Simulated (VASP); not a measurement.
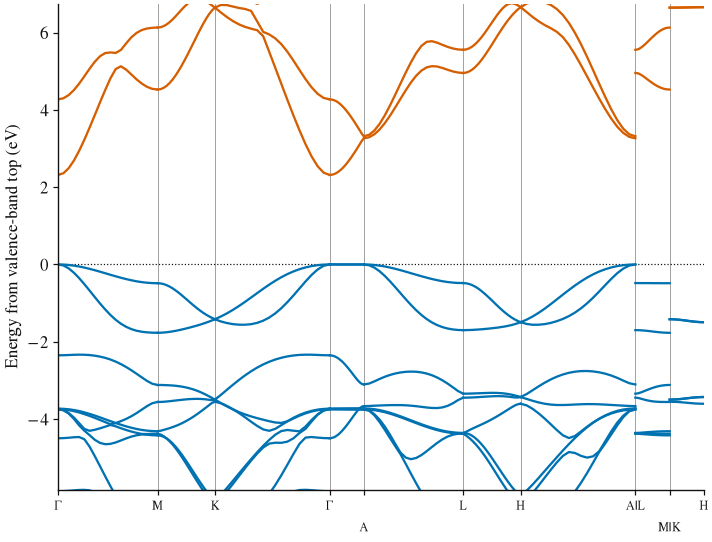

Band structure. Energies are counted from the top of the valence band.

Q: Which of these calculations gave it?
A. Al2O3, space group P-3m1 (No. 164), 5 atoms in the cell (a = 3.017 Å, c = 7.575 Å (hexagonal axes)); AM05
B. zincblende GaAs, space group F-43m (No. 216), 2 atoms in the primitive cell (cubic a = 5.667 Å); r2SCAN
C. zincblende GaP, space group F-43m (No. 216), 2 atoms in the primitive cell (cubic a = 5.450 Å); PBE0
D. bcc Pt, space group Im-3m (No. 229), 1 atom in the primitive cell (cubic a = 3.168 Å); AM05

A: A. The material is gapped. The gap along this path is 2.32 eV and direct: both edges lie at Γ. Two bands meet at the valence-band top at Γ: it is doubly degenerate (spin aside). The top valence band spans 1.5 eV and the lowest conduction band 4.3 eV. A hexagonal (primitive) lattice: the path Γ–M–K–Γ–A–L–H–A|L–M|K–H runs through the special points of its Brillouin zone.

Method: AM05, VASP PAW PBE potentials, release 64 (Al, O), no spin polarisation, no spin-orbit coupling, 7×7×3 k mesh, 520 eV cutoff, Fermi-Dirac smearing of 0.05 eV (VASP 6.6.1).

The PAW data sets were made with another functional. LDA, GGA and most meta-GGA functionals understate gaps. The usual form of Al2O3 is corundum.

Wall time of the runs: AM05 band structure (2 runs), 10 to 63 s each on one MPI rank; r2SCAN band structure (2 atoms), 2.4 min on one MPI rank; PBE0 band structure (2 atoms), 53 min on 2 MPI ranks. They ran on Intel Xeon 6975P-C (Granite Rapids) or Intel Xeon Platinum 8488C (Sapphire Rapids). The times give a sense of scale, and aren't a controlled comparison. The hosts were shared with other jobs, which can slow a run.
